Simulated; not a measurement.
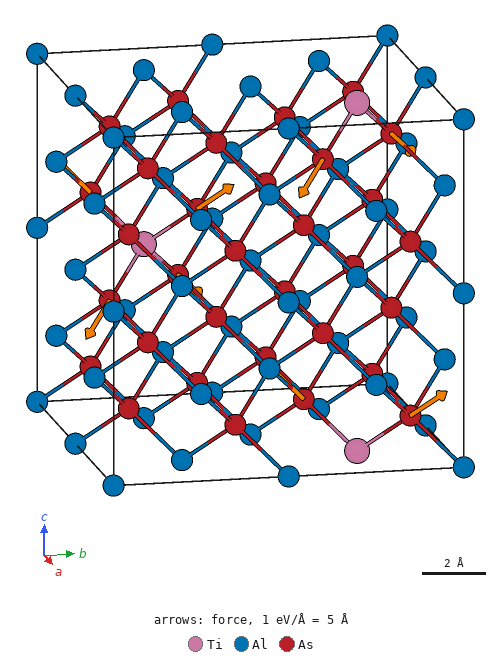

Starting geometry of a defect cell of composition TiAl$_{15}$As$_{16}$ with the computed forces as orange arrows. A ball-and-stick model of the conventional cell (2 times the calculation's cell), seen slightly off an axis. Lengths and directions refer to the drawn axes.

Case: Ti on a Al site (a), charge +0, atoms relaxed at the host's cell.

Theory: DFT PBE, scalar-relativistic, plane waves, PAW. Settings: plane-wave cutoff 420 eV; k-point mesh 2 × 2 × 2; occupations gaussian; smearing width 0.01 eV; mesh shifted by (0.5, 0.5, 0.5); collinear spin; atoms relaxed in a fixed cell; force threshold 0.025 eV/Å; at most 45 steps.

**What follows when this structure is relaxed?**

It isn't relaxed: the largest force vector, on As atoms, is 0.35 eV/Å. The atoms end up moving mostly along the starting forces (cosine between the two patterns 0.90). The largest moves, 0.045 Å, are those of As atoms. By element the largest moves are As 0.045 Å, Al 0.020 Å. Ti stays in place. The cell doesn't change. Among the contacts that change: As–Ti 2.480 → 2.525 Å, Al–As 2.480 → 2.474 Å. The energy falls by 33.6 meV per cell of the calculation in 1 accepted move (2 points after the start). Largest force component: 0.2 eV/Å at the start, 0.024 eV/Å at the end. 1 step only repeated the SCF at the same geometry.

A run of the PBE relaxation behind this (32 atoms in its input) took 76 s of wall time on 4 threads of Arm Neoverse V2, with a peak memory of 2.7 GiB. Launch command: `dft run input.yaml --threads 4 --pin off --max-ram 6144MiB --backend cpu --events-out ev --progress --plain --runs-dir out`. The machine was shared with other jobs. The program was a development build.
